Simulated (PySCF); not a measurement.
# BiTe: 7 runs along one coordinate

System: BiTe (Fm-3m, 2 atoms in the cell).
Method: Kohn-Sham DFT of a periodic cell in Gaussian orbitals, PBEsol, DZVP-MOLOPT-SR/GTH-PBE, no spin polarisation (PySCF 2.14.0).

The 7 runs differ only in the geometry, by an even scaling of the cell at fixed fractional positions. The structure derives from an entry of the Crystallography Open Database.

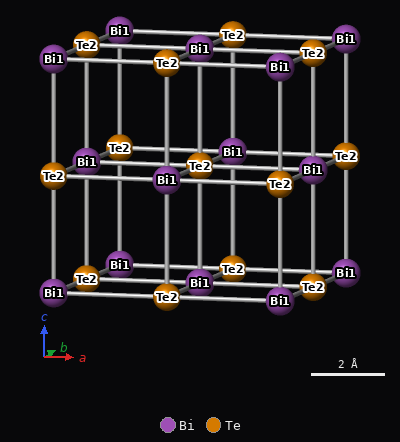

Figure 1. The structure of run 4 (ball-and-stick view of the cell 4 times as large as that of the calculation, set on its symmetry axes, seen slightly off an axis; atoms are numbered from 1 in the order of the input).

### Input of run 4
```python
import json
import numpy as np
from pyscf.pbc import gto, scf, dft, df

cell = gto.Cell()
cell.a = '''
  0.0000000000    3.2350000000    3.2350000000
  3.2350000000    0.0000000000    3.2350000000
  3.2350000000    3.2350000000    0.0000000000'''
cell.atom = '''
Bi   0.0000000000    0.0000000000    0.0000000000
Te   3.2350000000    3.2350000000    3.2350000000'''
cell.unit = 'A'
cell.basis = {'Bi': 'DZVP-MOLOPT-SR-GTH-q5', 'Te': 'DZVP-MOLOPT-SR-GTH-q6'}
cell.pseudo = {'Bi': 'GTH-PBE-q5', 'Te': 'GTH-PBE-q6'}
cell.ke_cutoff = 50  # hartree
cell.exp_to_discard = 0.02
cell.precision = 1e-08
cell.space_group_symmetry = True
cell.symmorphic = False
cell.max_memory = 2940  # MB
cell.verbose = 4
cell.build()

res = {}
kpts = cell.make_kpts([8, 8, 8], space_group_symmetry=True, time_reversal_symmetry=True)
cell.space_group_symmetry = False  # the mesh holds the operations; no search on the supercells of the integral code
mf = dft.KRKS(cell, kpts, xc='pbesol')
mf = mf.multigrid_numint()
mf = mf.smearing(sigma=0.00183747, method='fermi')  # hartree
mf.conv_tol = 1e-07
mf.max_cycle = 60

mf.kernel()
res.update(converged=bool(mf.converged), e_tot=mf.e_tot, nelec=cell.nelectron, nao=cell.nao, mesh=list(map(int, cell.mesh)), a=cell.lattice_vectors().tolist(), coords=cell.atom_coords().tolist(),
           mo_energy=[np.real(x).tolist() for x in mf.mo_energy], mo_occ=[np.real(x).tolist() for x in mf.mo_occ])
res.update(e_free=mf.e_free, e_zero=mf.e_zero)
res.update(kpts=kpts.kpts_scaled_ibz.tolist(), weights=kpts.weights_ibz.tolist())
res['parts'] = {k: float(np.real(v)) for k, v in mf.scf_summary.items() if np.isscalar(v)}
json.dump(res, open('results.json', 'w'))
if not mf.converged:
    raise SystemExit('SCF not converged')

print('levels (eV)')
for i, kp in enumerate(res['kpts'][:40]):
    print('k %7.4f %7.4f %7.4f  ' % tuple(kp), ' '.join('%.3f' % (x * 27.211386) for x in res['mo_energy'][i][:11]))

mf = mf.to_khf()  # unfold to the whole mesh
kpts = mf.kpts
# Mulliken populations
dm, s = np.asarray(mf.make_rdm1()), np.asarray(mf.get_ovlp())
sites = cell.aoslice_by_atom()[:, 2:]
tot = np.einsum('kij,kji->i', dm, s).real / len(kpts)
res['mulliken'] = [cell.atom_charge(i) - tot[a0:a1].sum() for i, (a0, a1) in enumerate(sites)]
print('Mulliken charges', np.round(res['mulliken'], 5))

# density of states, Gaussians of 0.15 eV
e = np.asarray(mf.mo_energy).real.reshape(1, -1) * 27.211386
ef = mf.get_fermi()
ef = np.max(ef) * 27.211386
x = np.arange(-15, 10.01, 0.1) + round(ef, 1)
dos = np.exp(-((x[:, None, None] - e) / 0.15) ** 2 / 2).sum(-1).T / (0.15 * np.sqrt(2 * np.pi) * len(kpts)) * 2
res.update(dos_e=x.tolist(), dos=dos.tolist())
for a, b in zip(x[::5], dos.T[::5]):
    print('%8.2f' % a, ' '.join('%9.4f' % y for y in b))

# density on a uniform mesh
grids = dft.gen_grid.UniformGrids(cell)
grids.mesh = [25, 25, 25]
grids.build()
ni = dft.numint.KNumInt()
rho = [ni.get_rho(cell, x, grids, kpts) for x in [dm]]
np.save('rho.npy', np.reshape(rho, (-1, *grids.mesh)))
res['done'] = True
json.dump(res, open('results.json', 'w'))
```

Command:
```bash
OMP_NUM_THREADS=2 python -u run.py > log
```

Run 3 has the same physical settings and fractional positions; its lattice vectors (Å) are:
```
   0.000000    3.213288    3.213288
   3.213288    0.000000    3.213288
   3.213288    3.213288    0.000000
```

### Results, with one run withheld

```csv
run,volume per atom (Å³),"free energy per atom, from the lowest run given (meV)"
1,31.824,23.23
2,32.501,10.15
3,33.178,?
4,33.855,0.00
5,34.532,1.80
6,35.209,7.53
7,35.886,16.76
```

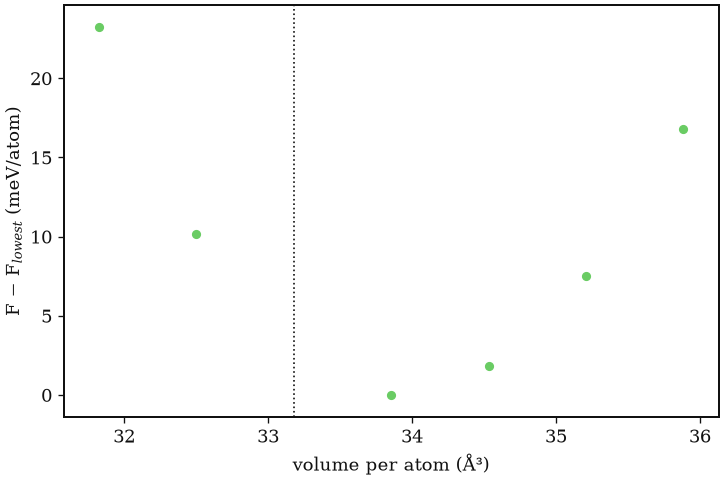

Figure 2. Free energy per atom of the runs given; the dotted line marks run 3.

What should run 3 give?

A cubic polynomial in V^(−2/3) (the Birch–Murnaghan form), fitted to the 6 runs given, misses them by under 0.01 meV per atom. With x = V^(−2/3) − 0.09544 Å⁻², it reads F = −0.009648 − 59.235 x + 1.3504e+06 x² + 5.1128e+06 x³ (meV per atom). At run 3 it gives 2.61 meV per atom, and the run itself gives 2.61. The fit has its minimum at 33.904 Å³ per atom, where V d²F/dV² gives 51.7 GPa: the bulk modulus at this level, since symmetry fixes the shape and the positions.

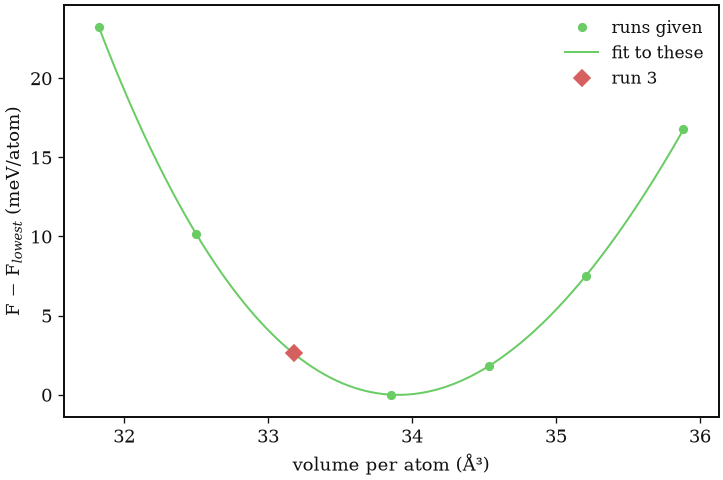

Figure 3. The fit and the withheld run.

### Output, shortened to warnings, some set-up lines, iterations and results (run 3)
```
k-points in IBZ                         weights
[...]
cycle= 1 E= -13.6743748079359  delta_E= -0.0703  |g|= 0.142  |ddm|= 14.7
cycle= 2 E= -13.6752413662893  delta_E= -0.000867  |g|= 0.0242  |ddm|= 1.26
cycle= 3 E= -13.6752689668521  delta_E= -2.76e-05  |g|= 0.00434  |ddm|= 0.186
cycle= 4 E= -13.6752685421883  delta_E= 4.25e-07  |g|= 0.000808  |ddm|= 0.0193
cycle= 5 E= -13.6752686929247  delta_E= -1.51e-07  |g|= 3.2e-06  |ddm|= 0.00296
cycle= 6 E= -13.6752686925059  delta_E= 4.19e-10  |g|= 9e-09  |ddm|= 1.44e-05
    sigma = 0.00183747  Optimized mu = 0.240870239663  entropy = 0.200872944144
nelec by numeric integration = 11.000000000000021
    Total E(T) = -13.6752686925067  Free energy = -13.6756377905153  E0 = -13.675453241511
Extra cycle  E= -13.6752686925067  delta_E= -7.87e-13  |g|= 8.46e-09  |ddm|= 7.65e-08
converged SCF energy = -13.6752686925067
levels (eV)
k  0.0000  0.0000  0.0000   -7.006 -1.359 4.042 4.042 4.042 8.885 8.885 8.885 11.486 11.486 11.486
k  0.5000  0.5000  0.0000   -5.214 -3.297 0.700 2.461 2.461 8.859 10.414 10.414 11.779 15.529 18.514
k  0.5000  0.5000  0.5000   -5.013 -4.667 4.600 4.600 5.003 5.696 5.876 5.876 15.127 16.507 16.727
k  0.6250  0.6250  0.0000   -5.599 -3.109 1.592 2.642 2.642 9.125 10.088 10.088 10.114 15.182 17.176
k  0.6250  0.6250  0.6250   -5.776 -3.743 4.425 4.425 4.761 6.164 6.297 6.297 13.891 14.694 14.694
k  0.7500  0.3750  0.3750   -4.865 -4.077 1.081 2.958 3.024 8.632 8.700 10.846 11.160 15.242 16.831
k  0.7500  0.5000  0.2500   -4.661 -4.257 1.419 1.419 5.011 6.296 10.764 10.764 12.436 12.436 17.192
k  0.7500  0.7500  0.0000   -6.302 -2.558 3.134 3.134 3.725 7.454 9.466 9.466 9.898 14.436 14.783
k  0.7500  0.7500  0.2500   -5.233 -3.911 1.970 3.136 3.212 8.294 8.303 9.465 11.073 15.947 17.457
k  0.7500  0.7500  0.3750   -4.890 -4.374 1.772 3.600 3.700 7.344 7.461 10.022 12.947 14.161 15.485
k  0.7500  0.7500  0.5000   -5.589 -3.701 2.127 4.308 4.448 6.466 6.584 9.959 12.898 13.869 14.793
k  0.7500  0.7500  0.7500   -6.460 -2.639 4.198 4.198 4.450 7.091 7.218 7.218 12.523 12.955 12.955
k  0.8750  0.5000  0.3750   -5.035 -3.696 0.891 2.100 3.353 8.539 9.630 10.738 11.466 15.558 16.445
k  0.8750  0.5000  0.5000   -5.232 -3.478 1.033 2.632 2.657 9.274 9.724 9.927 11.106 16.304 16.931
k  0.8750  0.6250  0.2500   -4.913 -4.209 1.608 2.309 4.874 6.225 9.147 10.515 12.610 13.195 16.859
k  0.8750  0.6250  0.3750   -4.886 -4.107 1.404 2.046 4.227 7.103 9.906 10.565 11.343 14.140 17.466
k  0.8750  0.6250  0.5000   -5.416 -3.514 1.782 2.284 3.531 8.163 9.758 9.791 10.549 15.601 16.688
k  0.8750  0.6250  0.6250   -5.859 -3.106 2.648 2.981 3.016 8.552 9.128 9.168 10.020 15.652 16.350
k  0.8750  0.7500  0.3750   -4.848 -4.478 2.458 2.534 4.865 6.035 8.675 8.913 13.187 13.709 17.469
k  0.8750  0.7500  0.5000   -5.494 -3.761 2.406 3.018 4.533 6.524 8.004 9.427 11.757 15.286 15.805
k  0.8750  0.7500  0.6250   -6.117 -2.971 2.788 3.863 4.051 7.105 7.515 9.519 10.922 14.329 14.852
k  0.8750  0.8750  0.0000   -6.831 -1.796 3.739 3.739 4.850 6.931 9.013 9.013 10.941 12.418 12.418
k  0.8750  0.8750  0.1250   -6.512 -2.419 3.564 3.604 4.913 6.325 8.539 8.582 10.921 13.535 13.558
[...]
```

Notes: Spin–orbit coupling is left out, which matters for Bi.

Timing: 7 timed runs behind this (inputs of 2 atoms) took 1.8 to 2.5 min of wall time each (median 2.1 min), on 2 threads of Arm Neoverse V2. The hosts were shared, so the times are rough.
